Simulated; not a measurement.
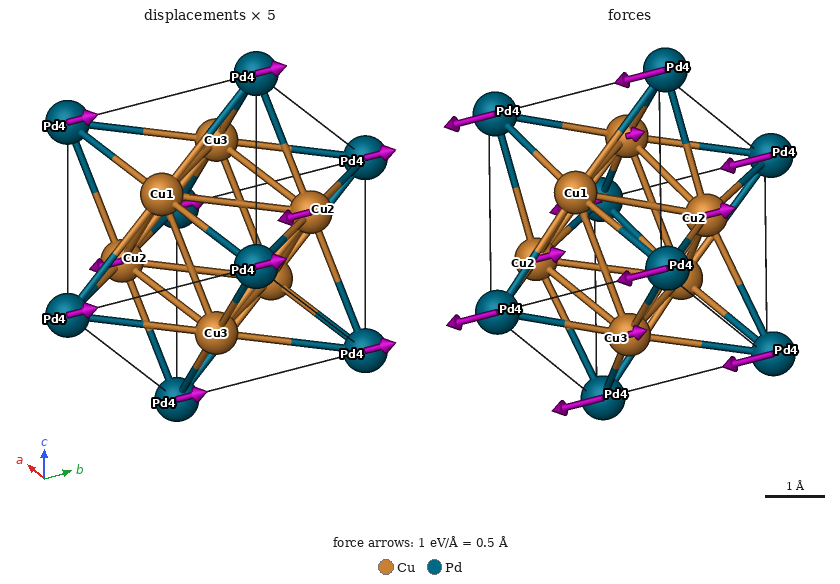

Left: solid Cu₃Pd (set up in P4/mmm) in its unrelaxed database cell, with purple arrows for the displacements applied to it (without the part that the change of the cell carries along). Right: the displaced structure with the computed forces. Besides, the cell is strained by +2.6 % along [1 0 3], −4.0 % along [3 0 −1], −9.7 % along b (volume −11.1 %). Style: ball-and-stick. Shown: the cell of the calculation, from a free direction.

Computed with an electronic-structure code, DFT PBE, scalar-relativistic, plane waves, PAW. (plane-wave cutoff 420 eV; occupations gaussian; smearing width 0.1 eV; no spin polarisation) The k-mesh is chosen for each cell (12×12×12, 10×12×10).

Describe the distortion and the response.

Atoms are displaced by up to 0.13 Å (root mean square over those that move 0.10 Å) relative to the cell: Cu2 0.13 Å along −b, Pd4 0.12 Å along +b. No relaxation follows. Some distances before and after: Cu–Cu 2.614 → 2.352 to 2.545 Å, Cu–Pd 2.614 → 2.364 to 2.532 Å, Cu–Cu 2.601 → 2.416 to 2.638 Å, Cu–Pd 2.601 → 2.428 to 2.650 Å. The space group (tolerance 0.01 Å) goes from P4/mmm (No. 123) to P2 (No. 3). It costs 217 meV per atom. (The two runs use different k-meshes.) The pressure goes from 4.6 to 34.3 GPa. The principal stresses (compression positive) are 38.3 GPa along [2 0 −1], 37.1 GPa along b, 27.5 GPa along [1 0 2]. The largest force is 2 eV/Å, on Pd4, along −b. The forces mostly point back along the displacements (cosine −0.91).

Run times: of two timed runs behind this (PBE single point; inputs of 4 atoms), the shorter needed 23 s of wall time and the longer 79 s, on one thread (processor not recorded). The program was a development build.
